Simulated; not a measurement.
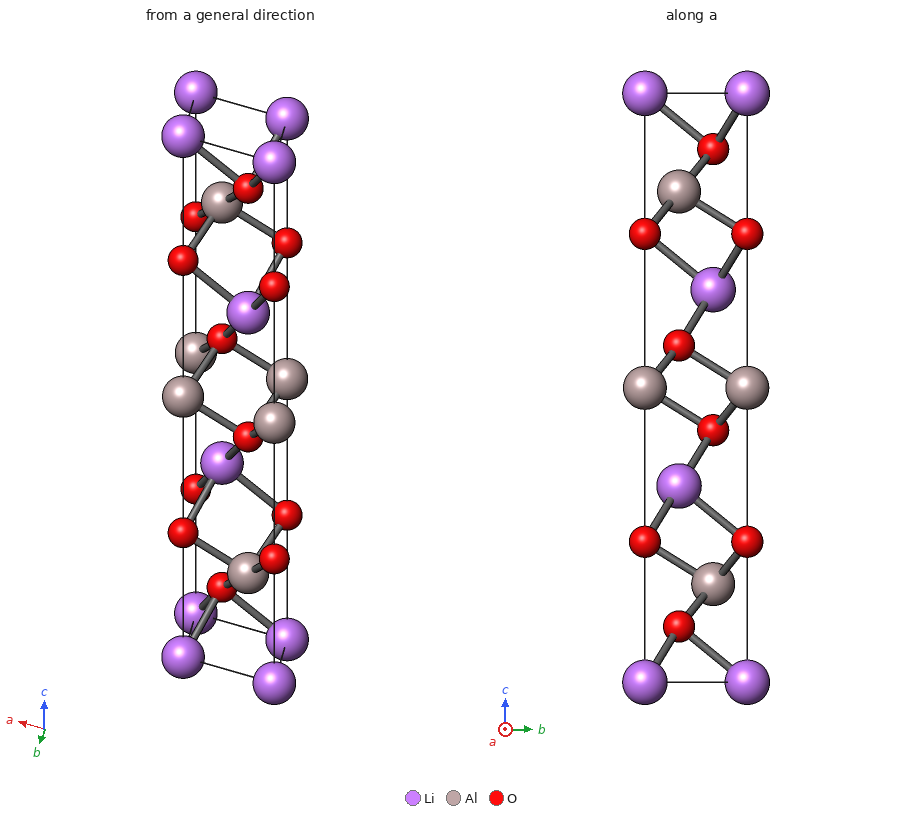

The figure gives a ball-and-stick picture of the atoms, viewed from a general direction and along the a axis. The wireframe shows the conventional unit cell.

Work out the formula from the picture.

LiAlO2. The cell holds 3 Li, 3 Al, 6 O, counting shared atoms by their share.

State the lattice type.

Rhombohedral (trigonal R) lattice; the crystal system is trigonal.

Which of the 230 space groups is it?

R-3m (No. 166), with Li on 3a, Al on 3b and O on 6c.

To which structure type does it belong?

Α-NaFeO₂ type.

What is the topology of the bonding, in broad terms?

With all bonds counted the structure is a three-dimensional framework. Leaving out the bonds to Li, what remains is AlO2 layers parallel to (001).

The structure was taken from a structure listed in the Materials Project. The cell was then strained or its atoms displaced on purpose. A calculation with the program used it as input.

At this level of theory the cell isn't at rest (stretched, at -16 GPa), so its distances can differ from those at equilibrium, the more so the softer the solid.

Timing: the LDA single point behind this (4 atoms in its input) took 2.2 s on one thread (processor not recorded). The program was a development build.
